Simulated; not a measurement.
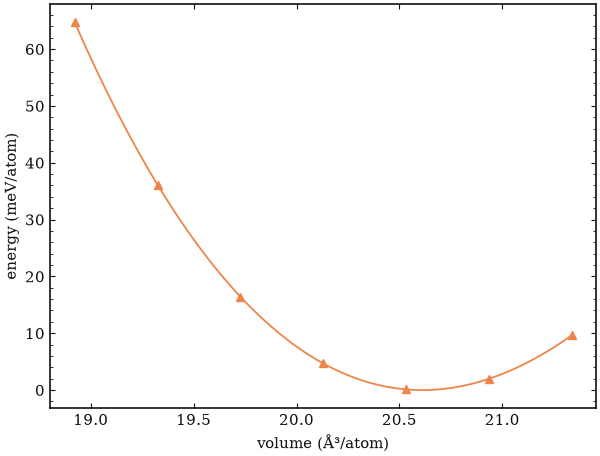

The plot gives the computed energy against volume.

How it was computed, with an electronic-structure code: plane-wave DFT, no spin polarisation; energies at scaled volumes of the given cell, shape and fractions fixed, counted from the fit's minimum, third-order Birch-Murnaghan fit. Level: PBEsol.

For which of these solids was it computed?
A. Li₂O, Fm-3m (No. 225)
B. HfS₃, P2_1/m (No. 11)
C. MoSe₂, P6_3/mmc (No. 194)

Answer. C, MoSe₂: energy from 0.12 meV/atom to 64.69 meV/atom, V0 20.61 Å³/atom, B0 128 GPa. The others give: HfS₃, energy from 0.14 meV/atom to 33.72 meV/atom, V0 20.67 Å³/atom, B0 101 GPa; Li₂O, energy from 0.10 meV/atom to 21.91 meV/atom, V0 8.005 Å³/atom, B0 82.7 GPa.

For HfS₃, limits of the calculation: the atomic fractions, and in a volume scan the shape, are frozen while scaling, which makes layered, chain and framework solids too stiff.

For MoSe₂, limits of the calculation: the atomic fractions, and in a volume scan the shape, are frozen while scaling, which makes layered, chain and framework solids too stiff.

Cost: 3 timed runs behind this (PBEsol equation of state; inputs of 3 to 8 atoms) needed 5.2 to 66 s of wall time each, on 1 to 4 threads of Arm Neoverse V1 or Intel Xeon at 2.3 GHz. The hosts were shared with other jobs. The program was a development build.
